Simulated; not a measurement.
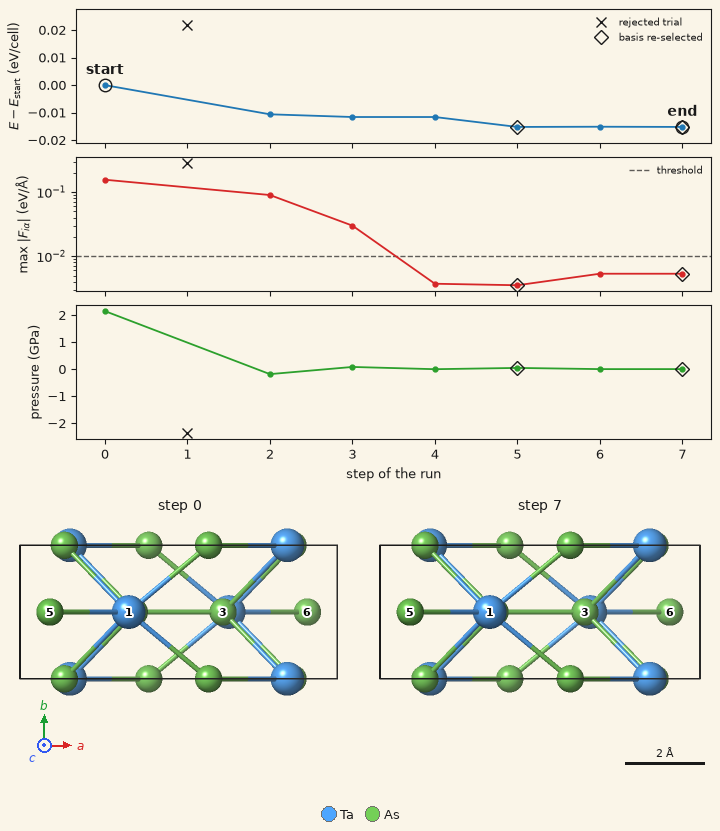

First and last geometry of a relaxation of solid TaAs2 (set up in C2/m), with the history of the run. The picture is a ball-and-stick view of the conventional cell (2 times the calculation's cell), seen along the c axis. Lengths and directions refer to the drawn axes.

Case: relaxed ecut: 350 eV.

Level of theory: DFT PBE, scalar-relativistic, plane waves, PAW.

The input:
```yaml
crystal:
  lattice:
    - [4.683749572, -1.7099525662, 0.0]
    - [4.683749572, 1.7099525662, 0.0]
    - [-3.8745662758, 0.0, 6.7702717248]
  atoms:
    - { symbol: Ta, position: [0.84251006, 0.84251006, 0.80383671] }
    - { symbol: Ta, position: [0.15748994, 0.15748994, 0.19616329] }
    - { symbol: As, position: [0.13975319, 0.13975319, 0.52783753] }
    - { symbol: As, position: [0.86024681, 0.86024681, 0.47216247] }
    - { symbol: As, position: [0.5943456, 0.5943456, 0.89408287] }
    - { symbol: As, position: [0.4056544, 0.4056544, 0.10591713] }
basis:
  ecutwfc: 350
kpoints:
  mp_grid: { grid: [12, 12, 6] }
hamiltonian:
  xc: pbe
scf:
  occupations: { method: gaussian, width: 0.1 }
output:
  forces: true
  stress: true
  eigenvalues: true
relax:
  adjacent_minimum: "off"
  f_tol: 0.01
  max_steps: 60
  cell: { stress_tol: 0.05 }
```

Launched with:
```bash
dft run input.yaml --threads 1 --pin off --max-ram 2560MiB --backend cpu --events-out ev --progress --plain --runs-dir out
```

Q: What do the curves and the structures tell?

A: It converged. After 4 accepted moves (7 points after the start) the energy has fallen by 15.2 meV per cell of the calculation. Largest force component: 0.16 eV/Å at the start, 0.0053 eV/Å at the end. The pressure goes from 2.15 to 0.01 GPa. The line search rejected the trial step at point 1 of the run. At 2 points the geometry stayed and the basis and grid were re-selected for the new cell (energy shift of 3.6 meV per cell of the calculation at most each time). The largest moves relative to the cell, 0.013 Å, are those of As5 and As6. As5 goes roughly along −c. By element the largest moves are As 0.013 Å, Ta 0.005 Å. Cell: a 9.367 → 9.436 Å (+0.7 %), b 3.420 → 3.419 Å (0.0 %), c 7.801 → 7.838 Å (+0.5 %). Volume +1.3 %. Some distances before and after: As3–As4 2.432 → 2.465 Å, Ta1–As6 2.728 → 2.742 Å, Ta1–As5 2.708 → 2.722 Å, Ta1–As3 2.665 → 2.679 Å. The space group stays C2/m (No. 12). Cost: 3.9 min on 1 thread of Intel(R) Xeon(R) 6975P-C (Granite Rapids), on a shared host, peak memory 0.99 GiB.

Limits of the set-up: the cutoff lies below the recommended one.
